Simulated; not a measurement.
The calculation's input:

```
crystal:
  lattice:
    - [3.8471623259, 0.0, 0.0]
    - [-1.923581163, 3.3317403067, 0.0]
    - [0.0, 0.0, 6.02041543]
  atoms:
    - { symbol: Nd, position: [0.3333333333, 0.6666666667, 0.24786006], spin: 3.0 }
    - { symbol: Nd, position: [0.6666666667, 0.3333333333, 0.75213994], spin: 3.0 }
    - { symbol: O, position: [0.0, 0.0, 0.0] }
    - { symbol: O, position: [0.3333333333, 0.6666666667, 0.64516284] }
    - { symbol: O, position: [0.6666666667, 0.3333333333, 0.35483716] }
hamiltonian:
  xc: rpbe
  pseudopotentials: { kind: paw }
  dispersion: d4
magnetization:
  spin_polarized: true
kpoints:
  mp_grid: { grid: [8, 8, 5] }
scf:
  occupations: { method: fermi_dirac, width: 0.05 }
output:
  forces: true
  stress: true
  write_density: true
  write_potential: true
  elf: true
  volumetric_format: npy
relax:
  f_tol: 0.01
  max_steps: 40
  cell: { stress_tol: 0.05 }
```

Run with:

```sh
dft run input.yaml --threads 2 --pin off --max-ram 5632MiB --backend cpu --events-out ev --progress --plain --runs-dir out
```

Below, planes, directions and counts refer to the conventional cell (a = 3.81 Å, b = 3.81 Å, c = 5.99 Å, α = 90.00°, β = 90.00°, γ = 120.00°).

The fields are those of the relaxed geometry.

Space group P-3m1; a structure from a database of computed crystals, not necessarily the ambient phase; the SCF solution may not be the lowest one; no Hubbard U on the f states and no spin–orbit coupling; spin-polarised.

All numbers below come from an electronic-structure code, Kohn-Sham DFT of a periodic cell, RPBE with D4, built-in PAW.

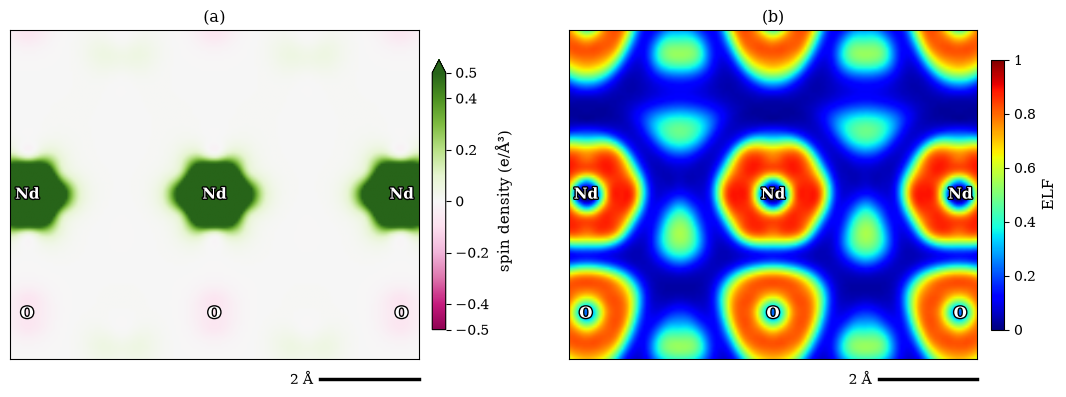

Nd$_{2}$O$_{3}$. (a) magnetisation density (up minus down); (b) electron localisation function on the (100) plane of the conventional cell.

In a PAW calculation such maps are meaningful between the atoms, not at the nuclei.

**Read the bonding off the picture.**

Atoms in the plane: Nd and O. Nd–O (2.42 Å): the ELF is about 0.15 at the midpoint: no localised pair shows between them. The features right at Nd lie inside the PAW spheres, where the map follows smoothed inner orbitals and isn't to be read closely. The spin density sits on Nd: +2.9 μB (×2) in one cell of 5 atoms, with smaller moments on O (up to −0.06 μB): parallel moments (a ferromagnetic arrangement) in this solution. The cell of the calculation (5 atoms) carries 6.0 μB of net spin moment.

Timing: the RPBE+D4 cell relaxation behind this (5 atoms in its input) took 2.8 min (wall time) on 2 threads of Intel Xeon at 2.5 GHz (Skylake/Cascade Lake), with a peak memory of 0.62 GiB. The host was shared, and the program was a development build.
